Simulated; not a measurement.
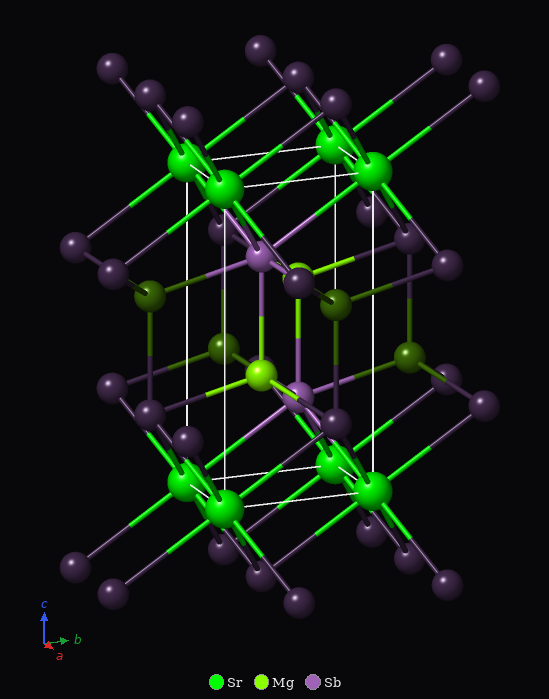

Shown here is a ball-and-stick view of the crystal, taken slightly off an axis. The conventional unit cell is outlined; an atom on or near a face, edge or corner is repeated at each equivalent position. The bonded neighbours beyond the faces are included, in fainter colours.

SrMg2Sb2, CaAl₂Si₂ type, space group P-3m1 (No. 164), a = 4.724 Å, b = 4.724 Å, c = 7.759 Å, α = 90.00°, β = 90.00°, γ = 120.00°. It derives from a structure based on an entry of the Crystallography Open Database. The cell was then strained or its atoms displaced on purpose. A calculation with the program used it as input.

This one geometry was computed with an electronic-structure code (DFT, plane waves, PAW) at three levels of theory: r2SCAN, HSE06 and PBE. It was relaxed with r2SCAN and then strained.

Question: How does the band gap change with the level of theory?

Answer: PBE: a gap of 0.91 eV, indirect; r2SCAN: a gap of 1.27 eV, indirect; HSE06: a gap of 1.43 eV, indirect.

Question: Collect the results in a table.

Answer:
| level | cutoff (eV) | k-mesh of the run's cell | gap (eV) | pressure (GPa) |
| --- | --- | --- | --- | --- |
| r2SCAN | 500 | 6×6×4 | 1.27 | 0.5 |
| HSE06 | 420 | 6×6×2 | 1.43 | 0.4 |
| PBE | 420 | 6×6×4 | 0.91 | 1.1 |

Gaps are taken on the k-mesh, the band path or extra points of each run.

Wall-clock times with 5 atoms in the input: PBE single point, 2.6 s; r2SCAN single point, 5.3 s; HSE06 single point, 93 s. They ran on 4 threads of Arm Neoverse V2. The times give a sense of scale, and aren't a controlled comparison. The hosts were shared, so the times are rough. The program was a development build.
